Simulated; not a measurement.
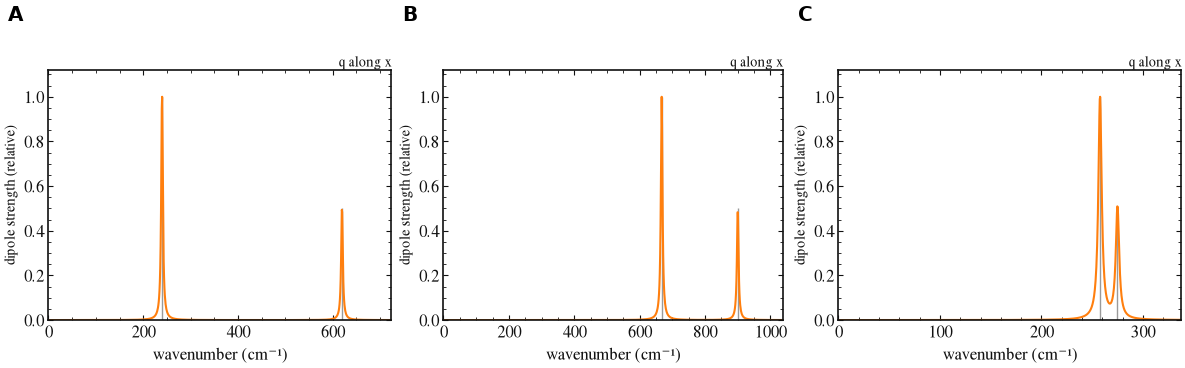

Each panel shows the polar optical modes, transverse and longitudinal, approaching the zone centre along x for one of these solids: AlN, F-43m (No. 216), 10.3 Å³/atom; GaAs, F-43m (No. 216), 23.0 Å³/atom; HfO₂, Fm-3m (No. 225), 10.7 Å³/atom.

Method: optical phonons of an insulator on the approach to the zone centre along x, y and z with the field of polar modes, imaginary frequencies are negative; plane waves with PAW datasets. Level: PBEsol, no spin polarisation.

> Match the panels to the solids.

A is HfO₂ (strongest line at 239.8, highest clear line at 619.8 cm⁻¹); B is AlN (strongest line at 667.5, highest clear line at 900.2 cm⁻¹); C is GaAs (strongest line at 257.7, highest clear line at 274.9 cm⁻¹).

For GaAs, limits of the calculation: a crossing between the sampled k points may be missed; response not fully shown to be converged on the k mesh.

Cost: 3 timed runs behind this (PBEsol phonon) took 8.8 s to 3.2 min of wall time each, on one thread of AMD EPYC 9R45 (Zen 5) or Intel Xeon Platinum 8259CL (Skylake/Cascade Lake). The hosts were shared with other jobs. The program was a development build.
